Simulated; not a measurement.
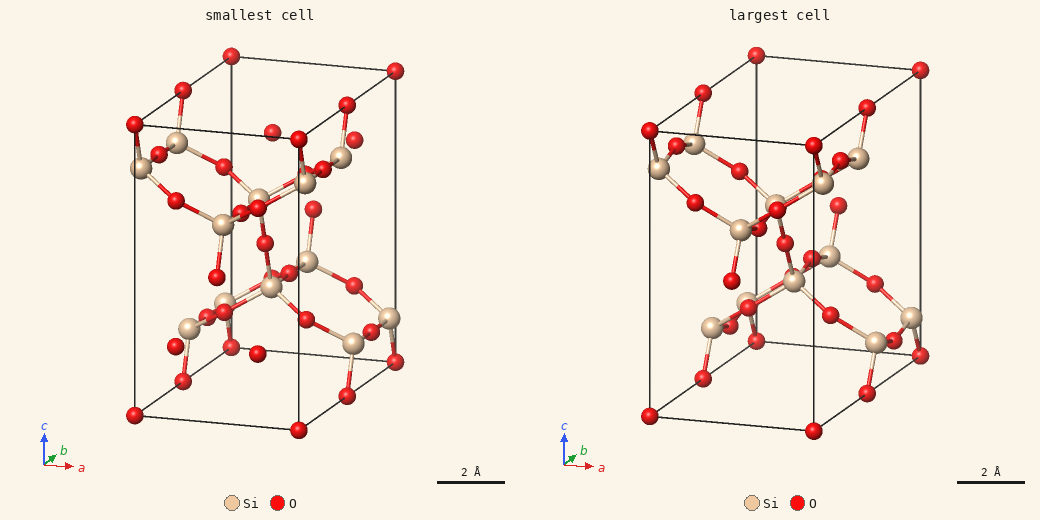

SiO2, space group Imma (No. 74), relaxed (cell and atoms, zero pressure) with four choices of dispersion term on top of PBEsol; the smallest and the largest of the relaxed conventional cells are drawn to one scale (sticks follow a distance rule). The start was a structure listed in the Materials Project. It needn't be the stable form of this composition.

Alike in all runs: unnamed code; functional PBEsol; potentials built-in PAW; cutoff 420 eV; k mesh 6 × 6 × 6 on the run's cell of 12 atoms; occupations fermi-dirac, width 0.05 eV; no spin polarisation; no spin-orbit coupling.

```tsv
level	volume (Å³/atom)	a (Å)	b (Å)	c (Å)	gap (eV)
D4	18.32	5.264	9.264	9.015	5.49
none	?	?	?	?	?
D3(BJ)-ATM	17.70	5.261	8.905	9.067	5.49
D3(BJ)	17.29	5.265	8.672	9.087	5.49
```

Question: What does none give?

Answer: Volume 18.73 Å³/atom; a 5.264 Å; b 9.578 Å; c 8.918 Å; gap 5.50 eV. That is the largest volume of all.

Question: Order the levels by the relaxed volume, smallest first.

Answer: D3(BJ) (17.29 Å³/atom), D3(BJ)-ATM (17.70 Å³/atom), D4 (18.32 Å³/atom), none (18.73 Å³/atom). Rows within a few tenths of a per cent can't be told apart.

Gaps are the least found among the computed k-points, which can miss the band edges.

Caveat: the plane-wave basis is chosen anew once the cell has moved, so the energies of steps on either side of that aren't comparable; semilocal functionals give gaps below the measured ones.

Run times: 4 timed runs behind this (inputs of 12 atoms) needed 55 s to 3.4 min of wall time each, on 4 threads of Arm Neoverse V2. For example: PBEsol cell relaxation, 55 s; PBEsol+D4 cell relaxation, 2.2 min; PBEsol+D3(BJ) cell relaxation, 3.4 min. The times give a sense of scale, and aren't a controlled comparison. The hosts were shared, so the times are rough. The program was a development build.
